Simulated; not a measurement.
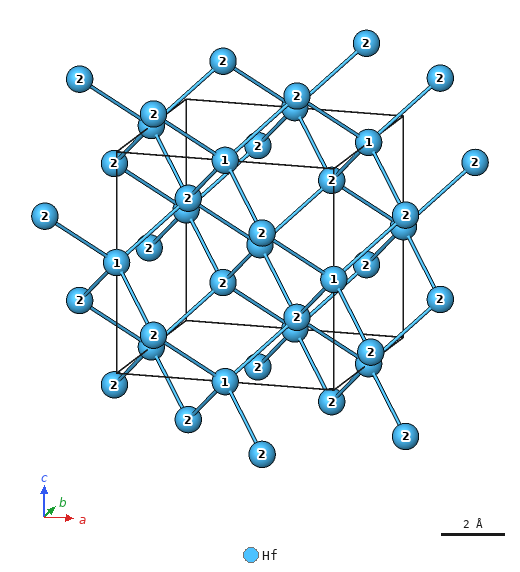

Starting structure of crystalline Hf (a generated structure, set up in Fd-3m) (coarse preliminary run). Style: ball-and-stick. Shown: the conventional cell (4 times the calculation's cell), slightly off an axis. Lengths and directions refer to the drawn axes.

Case: Ge → Hf on all its sites, cell and atoms relaxed.

The calculation used DFT PBEsol, scalar-relativistic, plane waves, PAW.

Input
```yaml
crystal:
  lattice:
    - [0.0, 3.669900657, 3.669900657]
    - [3.669900657, 0.0, 3.669900657]
    - [3.669900657, 3.669900657, 0.0]
  atoms:
    - { symbol: Hf, position: [0.5, 0.5, 0.5] }
    - { symbol: Hf, position: [0.75, 0.75, 0.75] }
basis:
  ecutwfc: 420
kpoints:
  mp_grid: { grid: [6, 6, 6] }
hamiltonian:
  xc: pbesol
scf:
  occupations: { method: gaussian, width: 0.1 }
output:
  forces: true
  stress: true
  eigenvalues: true
relax:
  adjacent_minimum: "off"
  f_tol: 0.05
  max_steps: 60
  cell: { stress_tol: 0.5 }
```

Run as
```bash
dft run input.yaml --threads 1 --pin off --max-ram 2560MiB --backend cpu --events-out ev --progress --plain --runs-dir out
```

**Where does the relaxation end?**

The energy falls by 536 meV per atom in 3 accepted moves (4 points after the start). All forces vanish by symmetry, so only the cell relaxes. Pressure: −8.06 GPa at the start and 0.31 GPa at the end. At 1 point the geometry stayed and the basis and grid were re-selected for the new cell (energy shift of 1.2 meV per atom at most each time). No atom moves by more than 0.005 Å relative to the cell. Cell: a = b = c 7.340 → 6.388 Å (−13.0 %). Volume −34.1 %. Some distances before and after: Hf1–Hf2 3.178 → 2.766 Å. The space group stays Fd-3m (No. 227).

The end point in the same view:

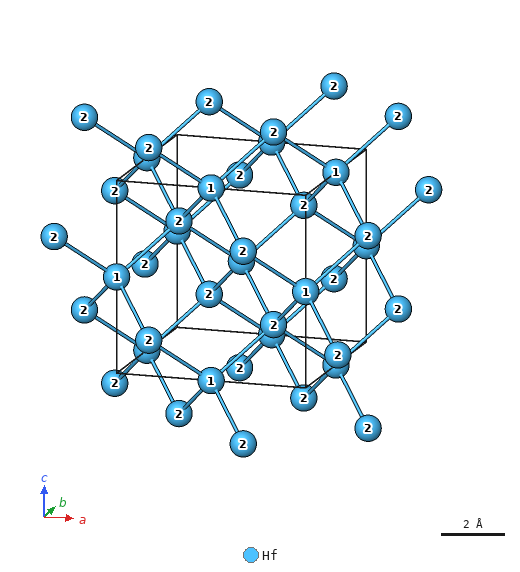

Time and hardware: the PBEsol cell relaxation behind this (2 atoms in its input) needed 23 s (wall time) on one thread of Intel Xeon Platinum 8259CL (Skylake/Cascade Lake), with a peak memory of 0.44 GiB. The host was shared with other jobs. The program was a development build.
